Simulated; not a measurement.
ScAg

```
CELL_PARAMETERS angstrom
0.00000 0.00000 3.41200
3.41200 0.00000 0.00000
0.00000 3.41200 0.00000
ATOMIC_POSITIONS crystal
Sc 0.50000 0.50000 0.50000
Ag 0.00000 0.00000 0.02638
```

Space group P4mm; changed on purpose from its base cell (one atom moved); computed pressure about 2 GPa in this cell.

Level of theory: DFT PBE, scalar-relativistic, plane waves, PAW.

Predict the valence pseudo-density and electron localisation function between the atoms.

Sc–Ag (2.90 Å): the density is about 0.2 e/Å³ at the midpoint; the ELF is about 0.25 at the midpoint: no shared electron pair shows on this line.
Sc–Ag (3.01 Å): the density is about 0.17 e/Å³ at the midpoint; the ELF is about 0.25 at the midpoint; no shared electron pair shows on this line.

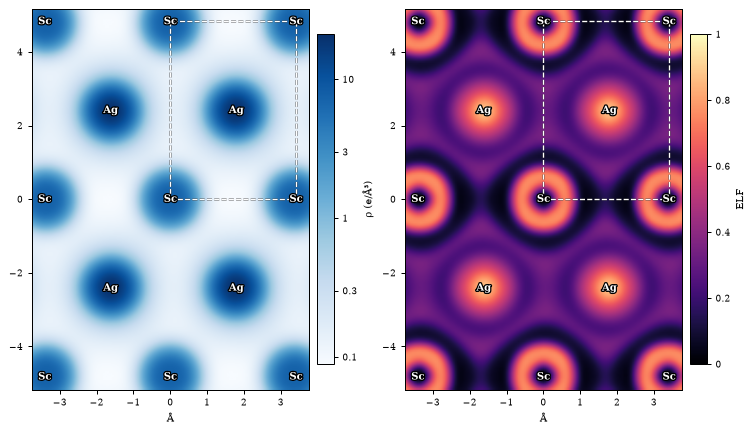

Computed valence pseudo-density and electron localisation function on the (110) plane of the conventional cell, in this order. 

The density is the valence pseudo-density of a PAW calculation; it isn't the true density close to the nuclei.

Cost: the PBE single point behind this (2 atoms in its input) took 26 s on one thread (processor not recorded). Launch command: `dft run input.yaml --threads 1 --pin off --max-ram 1331MiB --backend cpu --events-out ev --progress --plain --runs-dir out`. The program was a development build.
